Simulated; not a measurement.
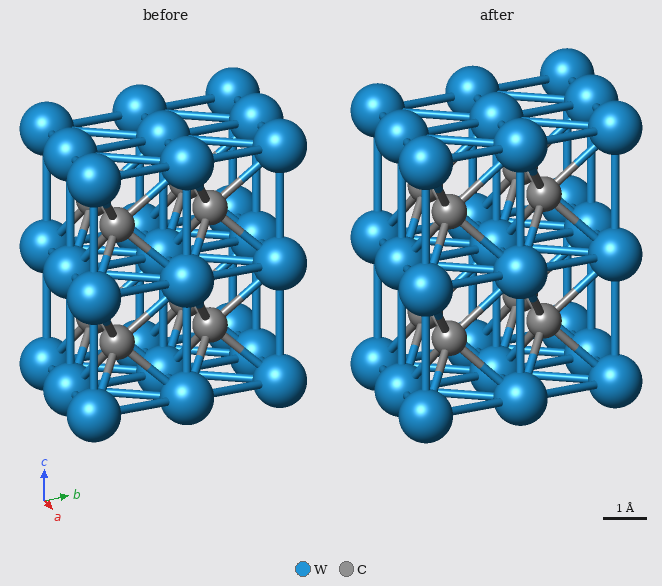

Left: a symmetric starting cell of WC. Right: the same structure after one change, at the same scale. The picture is a ball-and-stick view of the cell of the calculation, repeated 2 × 2 × 2 with one cell outlined, seen slightly off an axis.

These are results of an electronic-structure code, DFT PBEsol, scalar-relativistic, plane waves, PAW, not measurements. (plane-wave cutoff 420 eV; k-point mesh 18 × 18 × 14; occupations gaussian; smearing width 0.1 eV; no spin polarisation)

Q: What distinguishes the right structure from the left one?

A: The cell is strained by +7.8 % along c and +1.8 % across it (volume +11.8 %), the atoms keeping their fractional coordinates. No relaxation follows. The starting cell wasn't computed here and needn't be at equilibrium, so the pressure needn't be due to the change alone.

Q: How do the computed properties respond?

A: The pressure is −37.6 GPa (not all of it need come from the change, since the unchanged cell can be under pressure at this level too). The principal stresses (compression positive) are −62.7 GPa along c and −25.0 GPa across it. All forces vanish by symmetry. Near-neighbour distances before and after: W–W 2.829 → 3.051 Å, C–W 2.192 → 2.288 Å, W–W 2.901 → 2.954 Å. The space group stays P-6m2 (No. 187).

The PBEsol single point behind this (2 atoms in its input) took 15 s of wall time on one thread (processor not recorded). Launch command: `dft run input.yaml --threads 1 --pin off --max-ram 1331MiB --backend cpu --events-out ev --progress --plain --runs-dir out`. The program was a development build.
